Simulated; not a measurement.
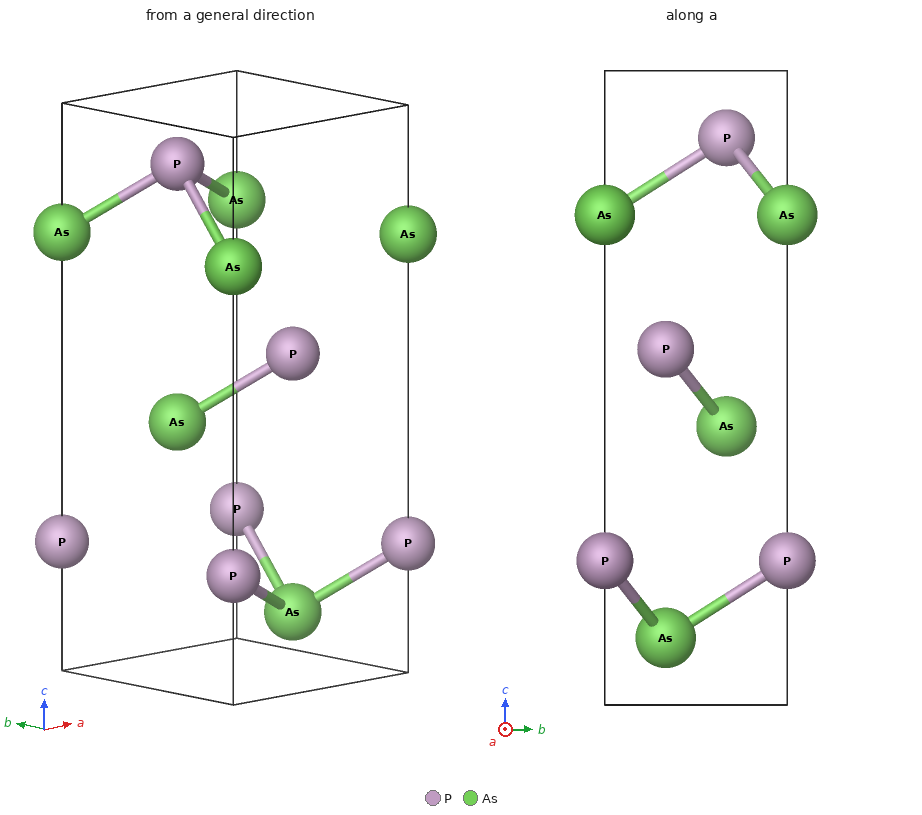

The image is a ball-and-stick drawing of a crystal, viewed from a general direction and along the a axis. The edges of the conventional unit cell are marked.

The bonds drawn are As–P up to 2.62 Å (cut-off distances).

The composition is AsP.

Q: Give the coordination environment of As.

A: Three P in a trigonal pyramidal arrangement.

Q: What is the coordination of P?

A: Three As in a trigonal pyramidal arrangement.

Q: Describe the bonded network.

A: The bonds build AsP layers parallel to (001).

It goes back to a structure listed in the Materials Project. The cell was then strained or its atoms displaced on purpose. It was run through an electronic-structure code as a DFT input.

At this level of theory the cell isn't at rest (stretched, at -10 GPa and force components up to 1.1 eV/Å), so its distances can differ from those at equilibrium, the more so the softer the solid.

Cost: the LDA single point behind this (2 atoms in its input) took 22 s of wall time on one thread (processor not recorded). Launch command: `dft run input.yaml --threads 1 --pin off --max-ram 1228MiB --backend cpu --events-out ev --progress --plain --runs-dir out`. The program was a development build.
